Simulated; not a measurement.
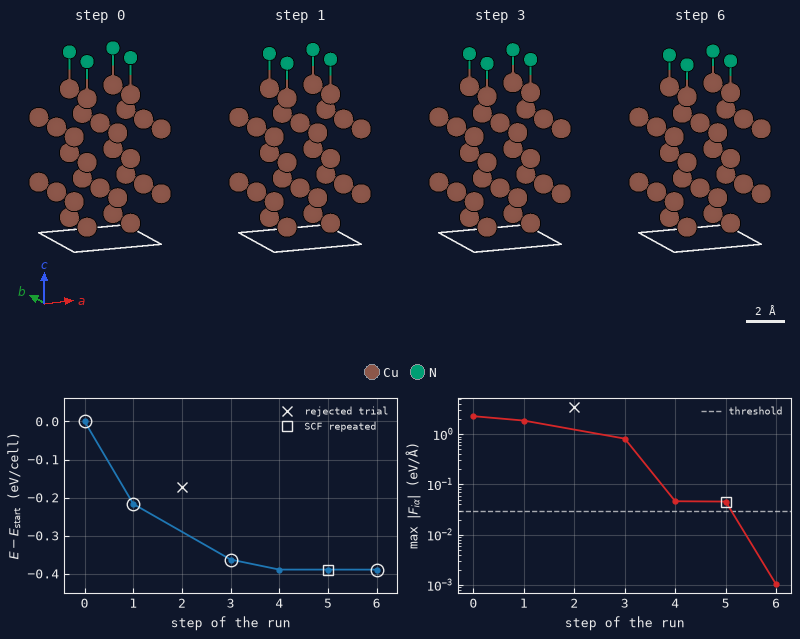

Frames of a constrained relaxation of a slab of composition Cu5N (cut from the Fm-3m phase), marked on the history of the run. The picture is a ball-and-stick view of the 2 × 2 repeat of the cell, outlined in the plane, without the vacuum, seen slightly off an axis.

Case: N put at a top Cu site. The slab is the (1 0 0) face of Cu with N on it. 2 atoms are held fixed.

Level of theory: DFT PBEsol, scalar-relativistic, plane waves, PAW. Settings: plane-wave cutoff 420 eV; k-point mesh 11 × 11 × 1; occupations gaussian; smearing width 0.1 eV; no spin polarisation; dipole correction; atoms relaxed in a fixed cell; force threshold 0.03 eV/Å; at most 70 steps.

### Describe the path.

The N atom moves most: 0.18 Å along the normal (−c). By element the largest moves are N 0.18 Å, Cu 0.11 Å. The lattice vectors keep their values. Near-neighbour distances that change, for instance: Cu–N 2.040 → 1.756 Å, Cu–Cu 2.479 → 2.548 Å. Over 4 accepted moves (6 points after the start) the energy falls by 0.389 eV per cell of the calculation. The largest force component left free by the constraints goes from 2.3 to 0.001 eV/Å. The line search rejected the trial step at point 2 of the run, counted from 0. 1 step only repeated the SCF at the same geometry. From step 0 to 1: the N atom moves most (0.09 Å), energy −0.217 eV per cell of the calculation. From step 1 to 3: a Cu atom moves most (0.10 Å), energy −0.146 eV per cell of the calculation. From step 3 to 6: the N atom moves most (0.07 Å), energy −26.5 meV per cell of the calculation.

```csv
step,"E − E(0), meV/atom","largest force component, eV/Å",note
0,0.00,2.2828,
1,-36.14,1.8664,
2,-28.68,3.5353,rejected
3,-60.49,0.8165,
4,-64.89,0.0464,
5,-64.89,0.0457,"same geometry, SCF repeated"
6,-64.90,0.0010,
```

Limits of the set-up: the periodic images lie only 2.5 Å apart, so the values are limited by the cell's size.

Cost: the PBEsol relaxation behind this (6 atoms in its input) needed 1.8 min of wall time on one thread of Intel Xeon 6975P-C (Granite Rapids), with a peak memory of 0.53 GiB. The command was `dft run input.yaml --threads 1 --pin off --max-ram 2560MiB --backend cpu --events-out ev --progress --plain --runs-dir out`. The host was shared with other jobs. The program was a development build.
